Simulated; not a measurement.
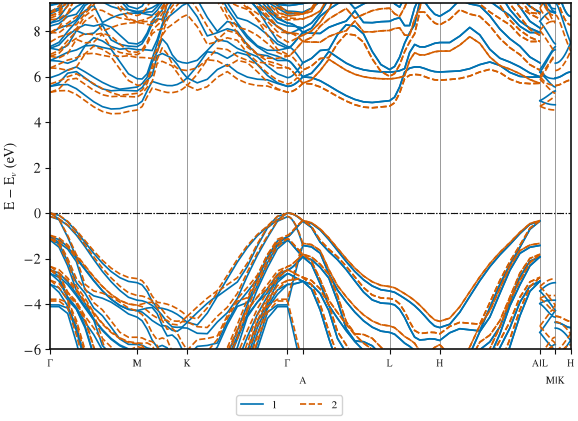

Band structures of C, space group P6_3/mmc (No. 194), 12 atoms in the cell (a = 2.522 Å, c = 12.356 Å (hexagonal axes)), by two methods on the same cell. Each is counted from its own valence-band top.

**Which curve is which? The methods: r2SCAN, PBE.**

1 is r2SCAN; 2 is PBE. r2SCAN gives a gap of 4.58 eV along the path and PBE gives a gap of 4.37 eV along the path.

Settings. r2SCAN: built-in PAW, no spin polarisation, no spin-orbit coupling, 12×12×3 k mesh, 500 eV cutoff, Fermi-Dirac smearing of 0.05 eV. PBE: NC, no spin polarisation, no spin-orbit coupling, 12×12×3 k mesh, 1116 eV cutoff, Fermi-Dirac smearing of 0.05 eV.

Bands are joined in order of energy. LDA, GGA and most meta-GGA functionals understate gaps. This is a hexagonal form of diamond, not graphite. r2SCAN: the PAW data sets were made with another functional.

Wall time of the runs with 12 atoms in the input: r2SCAN band structure, 10 s; PBE band structure, 25 s. They ran on 4 threads of Arm Neoverse V1. Each time covers all that its run computed. The hosts were shared, so the times are rough. The program was a development build.
